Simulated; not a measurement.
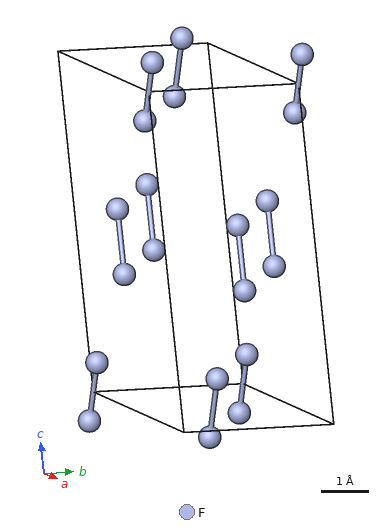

Ball-and-stick drawing of the structure, looking slightly off an axis. The conventional unit cell is drawn as a box. Neighbours across the faces are drawn wherever a bond reaches them.

F, space group C2/m (No. 12), a = 5.881 Å, b = 3.387 Å, c = 7.382 Å, α = 90.00°, β = 108.05°, γ = 90.00°. It goes back to a measured structure from the Crystallography Open Database. Earlier steps of the study may have refined or changed the cell and positions. An electronic-structure calculation with the program was run on it.

This one geometry was computed with an electronic-structure code (DFT, plane waves, PAW) at three levels of theory: LDA, PBE+D3(BJ) and r2SCAN.

Q: Which level gives the highest pressure at this volume, and what does that say about its equilibrium volume?

A: Highest: PBE+D3(BJ) (0.0 GPa), which points to the largest equilibrium volume. Lowest, with the smallest volume: LDA (-3.4 GPa). Levels within 0.5 GPa of each other can't be told apart.

Q: How does the band gap change with the level of theory?

A: LDA: a gap of 2.61 eV, indirect; PBE+D3(BJ): a gap of 2.85 eV, indirect; r2SCAN: a gap of 3.73 eV, indirect.

Q: Collect the results in a table.

A:
| level | cutoff (eV) | k-mesh of the run's cell | gap (eV) | pressure (GPa) |
| --- | --- | --- | --- | --- |
| LDA | 420 | 8×8×4 | 2.61 | -3.4 |
| PBE+D3(BJ) | 420 | 8×8×4 | 2.85 | 0.0 |
| r2SCAN | 500 | 8×8×4 | 3.73 | -1.9 |

Gaps are taken on the k-mesh, the band path or extra points of each run.

Wall time of the runs with 4 atoms in the input: LDA single point, 20 s; PBE+D3(BJ) single point, 31 s; r2SCAN single point, 31 s. They ran on one thread (processor not recorded). This isn't a like-for-like benchmark. The program was a development build.
